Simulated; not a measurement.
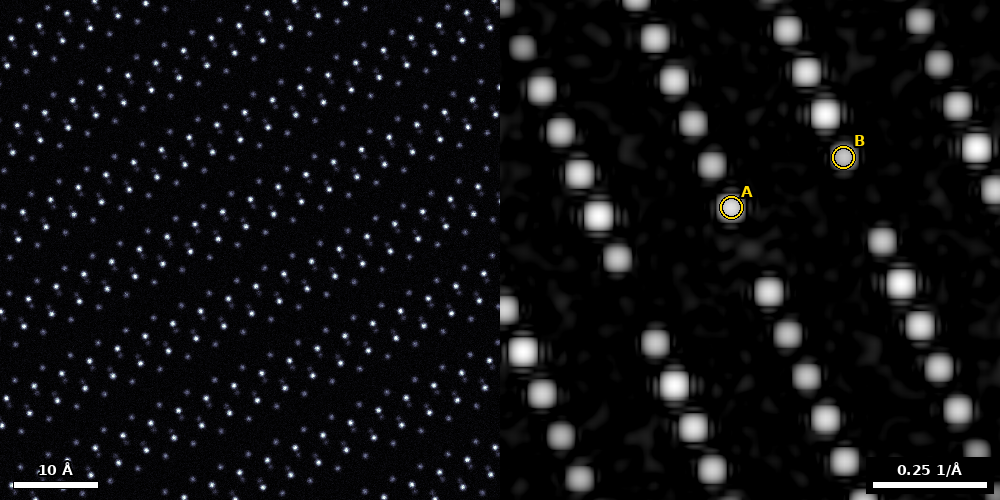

Dark-field STEM-like image of ZrS$_{3}$ (P2_1/m, No. 11) along [100]. Simulation: incoherent imaging, intensity Z^1.7 per atom, probe width 0.50 Å, thin sample. Shot noise was added. Model: the geometry relaxed with the program, DFT PBE, scalar-relativistic, plane waves, PAW.

The right panel is the modulus of the image's Fourier transform on a logarithmic scale.

a = 5.194 Å, b = 3.650 Å, c = 9.849 Å, α = 90.00°, β = 96.21°, γ = 90.00°

Index the marked spots and give their plane spacings (the zone axis points at the viewer; indices equivalent by symmetry, or all signs reversed, are as good).

A: (0 0 -1), d = 9.79 Å; B: (0 -1 -1), d = 3.42 Å. A and B enclose 70°, and every spot obeys the zone law hu + kv + lw = 0 for [100].

Cost: the PBE cell relaxation behind this (8 atoms in its input) took 13 min on one thread (processor not recorded). The program was a development build.
